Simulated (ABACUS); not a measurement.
# Au: 7 runs along one coordinate

System: Au (Fm-3m, 1 atom in the cell).
Method: Kohn-Sham DFT of a periodic cell, PBEsol, PseudoDojo NC SR 0.4.1 PBEsol standard, no spin polarisation (ABACUS 3.10.1).

The 7 runs differ only in the geometry, by an even scaling of the cell at fixed fractional positions. The structure derives from an entry of the Crystallography Open Database.

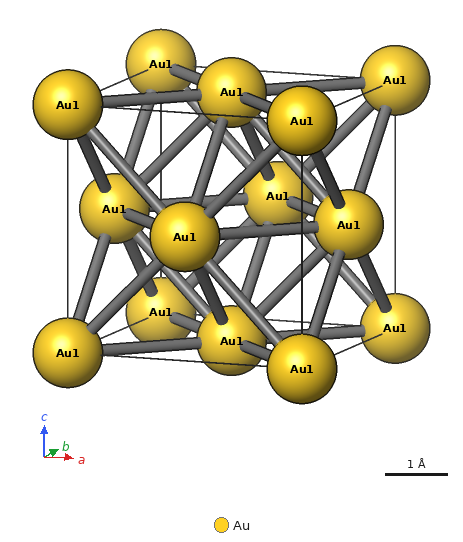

Figure 1. The structure of run 4 (ball-and-stick view of the cell 4 times as large as that of the calculation, set on its symmetry axes, seen slightly off an axis; atoms are numbered from 1 in the order of the input).

## The input of run 4
```
INPUT_PARAMETERS
suffix              Au
calculation         scf
basis_type          pw
pseudo_dir          ./
symmetry            1
dft_functional      pbesol
ecutwfc             76
pseudo_rcut         7
nspin               1
nbands              14
ks_solver           dav
smearing_method     fd
smearing_sigma      0.00367493
scf_thr             1e-08
scf_nmax            100
mixing_type         broyden
mixing_beta         0.7
cal_force           1
cal_stress          1
kpar                4
```

## File STRU of run 4
```
ATOMIC_SPECIES
Au 196.9666 Au.upf

LATTICE_CONSTANT
1.8897261246

LATTICE_VECTORS
0.0000000000 2.0350000000 2.0350000000
2.0350000000 0.0000000000 2.0350000000
2.0350000000 2.0350000000 0.0000000000

ATOMIC_POSITIONS
Direct

Au
0.0
1
0.0000000000 0.0000000000 0.0000000000 1 1 1
```

## File KPT of run 4
```
K_POINTS
0
Gamma
11 11 11 0 0 0
```

Command:
```bash
OMP_NUM_THREADS=1 mpirun -np 4 abacus > log
```

Run 6 differs from it as follows:
```diff
-0.0000000000 2.0350000000 2.0350000000
-2.0350000000 0.0000000000 2.0350000000
-2.0350000000 2.0350000000 0.0000000000
+0.0000000000 2.0617793868 2.0617793868
+2.0617793868 0.0000000000 2.0617793868
+2.0617793868 2.0617793868 0.0000000000
```

## Results, with one run withheld

| run | volume per atom (Å³) | free energy per atom, from the lowest run given (meV) | pressure (GPa) |
| --- | --- | --- | --- |
| 1 | 15.843 | 47.85 | 14.80 |
| 2 | 16.181 | 22.24 | 9.71 |
| 3 | 16.518 | 6.71 | 5.23 |
| 4 | 16.855 | 0.00 | 1.31 |
| 5 | 17.192 | 1.03 | −2.13 |
| 6 | 17.529 | ? | ? |
| 7 | 17.866 | 22.56 | −7.76 |

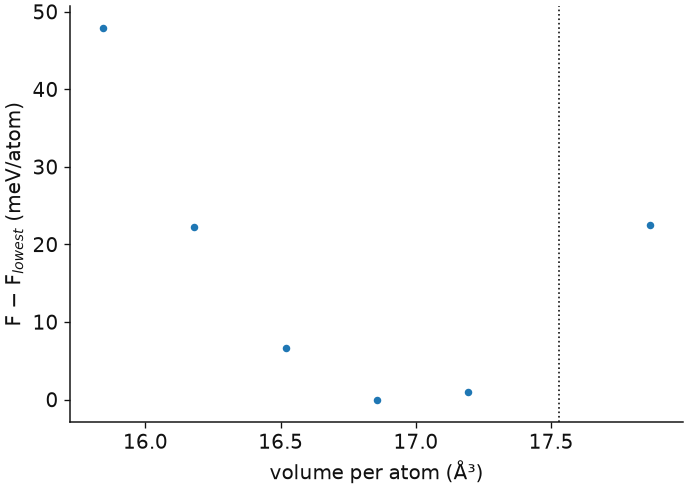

Figure 2. Free energy per atom of the runs given; the dotted line marks run 6.

What should run 6 give?

A cubic polynomial in V^(−2/3) (the Birch–Murnaghan form), fitted to the 6 runs given, misses them by at most 0.01 meV per atom. With x = V^(−2/3) − 0.15293 Å⁻², it reads F = 1.6937 + 2837.3 x + 9.3911e+05 x² + 4.7611e+06 x³ (meV per atom). At run 6 it gives 8.82 meV per atom, and the run itself gives 8.84. The slope of the fit gives a pressure −dF/dV of −5.18 GPa there, and the run prints −5.13 GPa. The fit has its minimum at 16.975 Å³ per atom, where V d²F/dV² gives 176 GPa: the bulk modulus at this level, since symmetry fixes the shape and the positions.

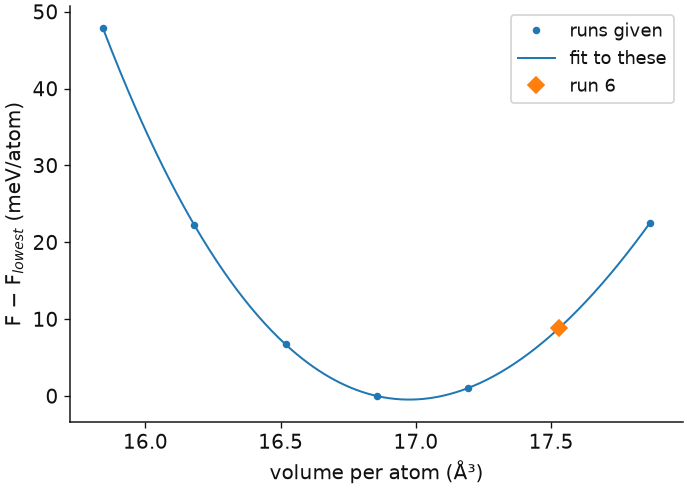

Figure 3. The fit and the withheld run.

## Some lines of the output (run 6)
```
[...]
                          Volume (Bohr^3) = 118.291
                             Volume (A^3) = 17.529
 E_Fermi        1.4927273341         20.3095973037
 E_Fermi        1.4396668114         19.5876718562
 E_Fermi        1.4540679117         19.7836088779
 E_Fermi        1.4524409433         19.7614728372
 E_Fermi        1.4522601993         19.7590136896
 E_KS(sigma->0) -294.8445474164      -4011.5658690943
 E_Fermi        1.4523453000         19.7601715429
 final etot is -4011.5664027 eV
 EFERMI = 19.760171543 eV
 TOTAL-PRESSURE: -51.339698 KBAR
 !FINAL_ETOT_IS -4011.5664027456655276 eV
```

Notes: Spin–orbit coupling is left out, which matters for Au.

Time and hardware: 7 timed runs behind this (PBEsol equation of state) took 2.3 to 4.4 s of wall time each (median 3.5 s), on 4 MPI ranks of Intel Xeon Platinum 8488C (Sapphire Rapids). The hosts were shared, so the times are rough.
